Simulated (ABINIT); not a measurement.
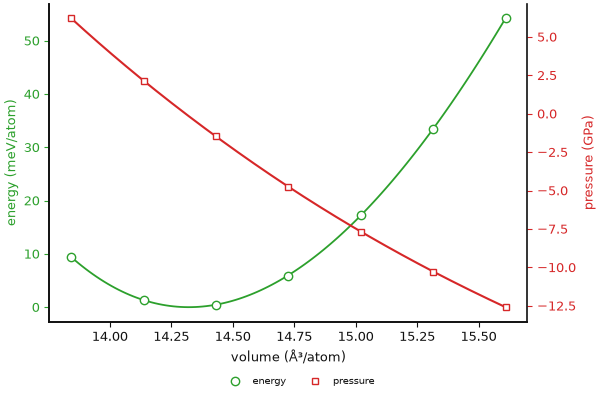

Calculation (ABINIT 10.8.3): plane-wave DFT, no spin polarisation; energies at scaled volumes of the given cell, shape and fractions fixed, counted from the fit's minimum, third-order Birch-Murnaghan fit. Level: LDA.

k mesh 6×6×6; occupations Fermi–Dirac; smearing width 0.05 eV; potentials JTH PAW LDA v2.0; wave cutoff 625.9 eV; program settings ecut fine grid 1224.51 eV.

Cell as given: a = 4.191 Å, b = 4.191 Å, c = 4.191 Å, α = 90.00°, β = 90.00°, γ = 90.00°; 5 atoms.

Figure. Energy and pressure against volume for BaZrO₃, space group Pm-3m (No. 221).

A third-order Birch–Murnaghan fit gives V0 = 14.32 Å³/atom, B0 = 177 GPa and B′ = 4.8. The energy is 9.38 meV/atom at volume 13.84 Å³/atom and 54.18 meV/atom at 15.61 Å³/atom; the lowest computed point is at volume 14.43 Å³/atom (0.47 meV/atom). The pressure falls from 6.21 GPa at volume 13.84 Å³/atom to −12.59 GPa at 15.61 Å³/atom, and changes sign near 14.31 Å³/atom.

Caveats: jth ba apart from other sets; pressures at fixed basis lie under the slope of the energies.

The LDA equation of state behind this (5 atoms in its input) took 3.9 min on one thread of Intel Xeon Platinum 8375C (Ice Lake). The command was `abinit run.abi > log 2>&1`. The host was shared with other jobs.
